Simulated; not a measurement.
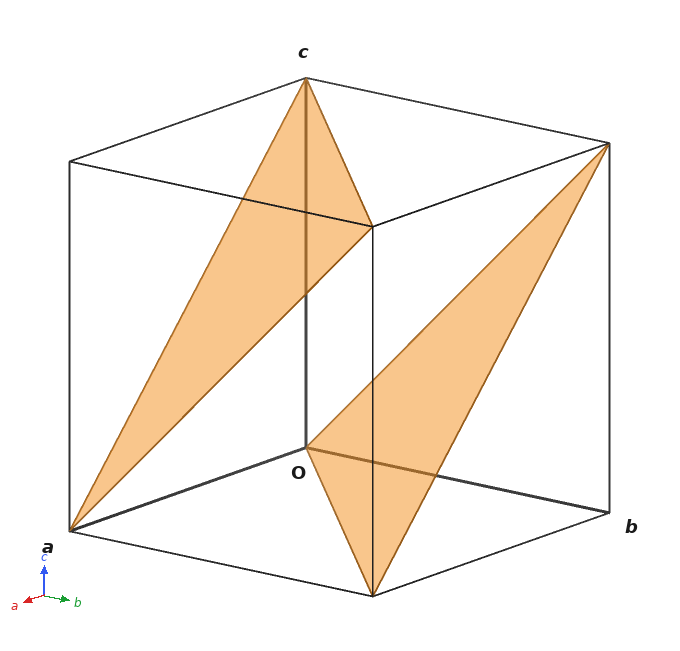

Crystal: CsI, the geometry relaxed with DFT LDA, scalar-relativistic, plane waves, PAW. Every member of one family of equally spaced planes, hx + ky + lz = a whole number, that cuts the unit cell is shaded (one member passes through the origin O). The drawing is computed from the coordinates (standard cell, symmetry found to 0.002 Å).

a = 4.402 Å, b = 4.402 Å, c = 4.402 Å, α = 90.00°, β = 90.00°, γ = 90.00°.

> What are the Miller indices?

(1 −1 1); the opposite sign names the same planes. The member next to the origin meets the axes a at 1, b at −1, c at 1.

> What is the spacing?

d = 2.541 Å.

The LDA cell relaxation behind this needed 14 s (wall time) on one thread of Intel Xeon Platinum 8259CL (Skylake/Cascade Lake). Shared host; development build.
